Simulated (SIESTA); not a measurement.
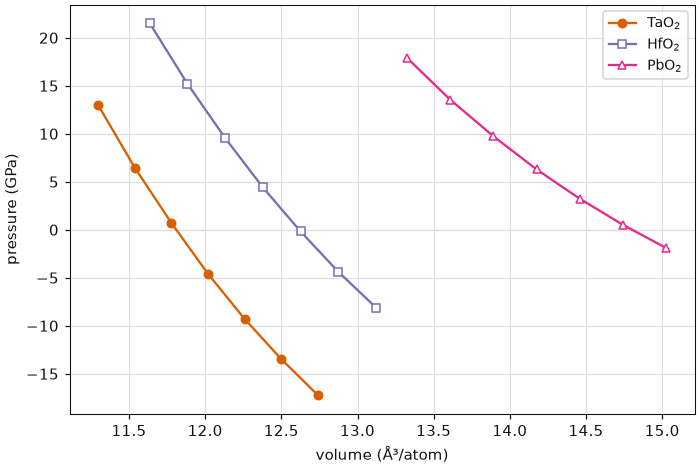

Plotted: pressure against volume, with one curve for each compound, for HfO₂, PbO₂ and TaO₂ (all in space group P4_2/mnm (No. 136)).

Calculation (SIESTA 5.4.2): DFT in numerical atomic orbitals with pseudopotentials, no spin polarisation; energies at scaled volumes of the given cell, shape and fractions fixed, counted from the fit's minimum, third-order Birch-Murnaghan fit. Level: PBEsol.

- occupations: Fermi–Dirac
- smearing width: 0.05 eV
- potentials: PseudoDojo 0.4 standard, converted to PSML, two zetas on semicore shells

Settings that differ: TaO2: k mesh 6×6×9; HfO2: k mesh 4×4×6; PbO2: k mesh 6×6×8.

Question: Order the curves by fitted equilibrium volume, smallest first.

Answer: TaO₂ 11.807, HfO₂ 12.615, PbO₂ 14.798 Å³/atom.

Question: Order the curves by fitted bulk modulus, smallest first.

Answer: PbO₂ 131.3, HfO₂ 224.5, TaO₂ 267.6 GPa.

Caveats: mulliken charges of long orbitals; short basis over semicore shells (TaO2, HfO2); spin-orbit coupling left out, heavy elements (PbO2); the atomic fractions, and in a volume scan the shape, are frozen while scaling, which makes layered, chain and framework solids too stiff.

Run times: 3 timed runs behind this (PBEsol equation of state; inputs of 6 atoms) took 10 to 19 min of wall time each, on one thread of various AMD EPYC, Arm Neoverse and Intel Xeon processors. The hosts were shared with other jobs.
